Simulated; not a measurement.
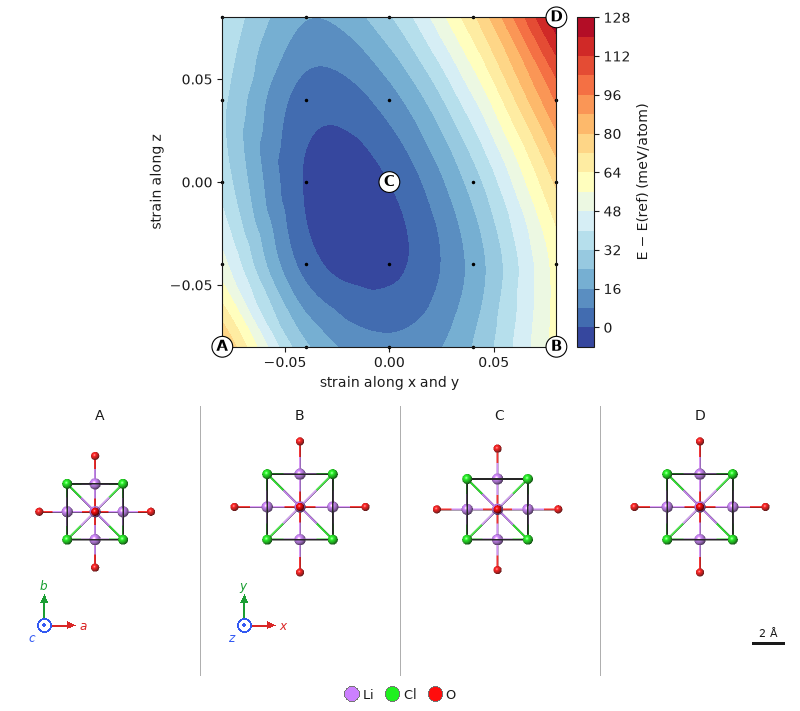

Energy scan for crystalline Li3ClO (Pm-3m), in which the cell is strained equally along x and y and separately along z, with the atoms kept at their fractional coordinates. x, y and z are the Cartesian axes of the input. The map is interpolated between the computed points (dots). The lettered frames are marked on it. A ball-and-stick model of the cell of the calculation, seen along the c axis.

The calculation used DFT PBEsol, scalar-relativistic, plane waves, PAW. Settings: plane-wave cutoff 420 eV; k-point mesh 6 × 6 × 6; occupations gaussian; smearing width 0.05 eV; no spin polarisation. Energies (free energies at the smearing named) are counted from the cell as listed in its source, which wasn't relaxed.

Question: Describe the energy landscape.

Answer: In pairs of (strain along x and y; strain along z): the lowest computed point lies at (0.000, −0.040) (−2.3 meV/atom), the highest at (0.080, 0.080) (126.2 meV/atom). The valley is tilted: raising the in-plane strain is made harder by raising the strain along z (cross term 0.40 of the geometric mean of the two curvatures). Over the ranges scanned the energy rises more along the first axis, the in-plane strain. The pressure runs from −8.9 GPa at (0.080, 0.080) to 16.3 GPa at (−0.080, −0.080). The frames lie at A (−0.080, −0.080): 82.0 meV/atom, B (0.080, −0.080): 58.9 meV/atom, C (0.000, 0.000): 0.0 meV/atom, D (0.080, 0.080): 126.2 meV/atom.

Timing: 24 of the runs behind this (PBEsol single point; inputs of 5 atoms) took 2.3 to 6 s of wall time each (median 4.2 s), on one thread (processor not recorded). The program was a development build.
